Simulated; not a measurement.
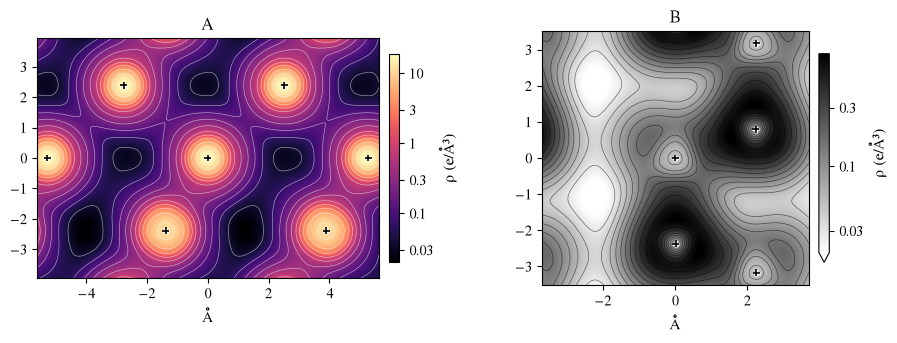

The valence electron density of 2 systems, each on a plane through atoms (crosses mark nuclei in the plane).

Computed with DFT PBEsol, scalar-relativistic, plane waves, PAW.

System 1: Te2Pt, the (110) plane of the conventional cell. Space group P-3m1; changed on purpose from its base cell (shift of Te1 along [0 0 1], its symmetry partners moved alike: +0.000 A in the relaxed cell; volume per atom at fixed shape 26.2000); not relaxed (largest force 0.6 eV/Å); computed pressure about −7 GPa in this cell; PAW files of the earlier set (soft_1).

```xyz
3
Lattice="4.1495 0.0000 0.0000 -2.0747 3.5936 0.0000 0.0000 0.0000 5.2711" Properties=species:S:1:pos:R:3 pbc="T T T"
Te    0.0000    2.3957    1.3812
Te    2.0748    1.1978    3.8899
Pt    0.0000    0.0000    0.0000
```

System 2: AlP, the (100) plane of the conventional cell. Space group Cc; a structure from a database of computed crystals, not necessarily the ambient phase; changed on purpose from its base cell (engineering shear strain xz -0.0733, engineering shear strain yz +0.0000); PAW files of the earlier set (soft_1).

Q: Which map belongs to which system?

A: Panel A is system 1, Te2Pt: the plane holds Te and Pt. Te–Pt (2.77 Å): the density is about 0.43 e/Å³ at the midpoint. Panel B is system 2, AlP: the plane holds Al and P. Al–P (2.38 Å): ρ at the midpoint is about 0.5 e/Å³.

Wall time of the runs: PBEsol single point (3 atoms), 7.3 s; PBEsol relaxation (4 atoms), 15 s. They ran on one thread of AMD EPYC 9R45 (Zen 5). Launch command: `dft run input.yaml --threads 1 --pin off --max-ram 2048MiB --backend cpu --events-out ev --progress --plain --runs-dir out`. This isn't a like-for-like benchmark. The hosts were shared with other jobs. The program was a development build.
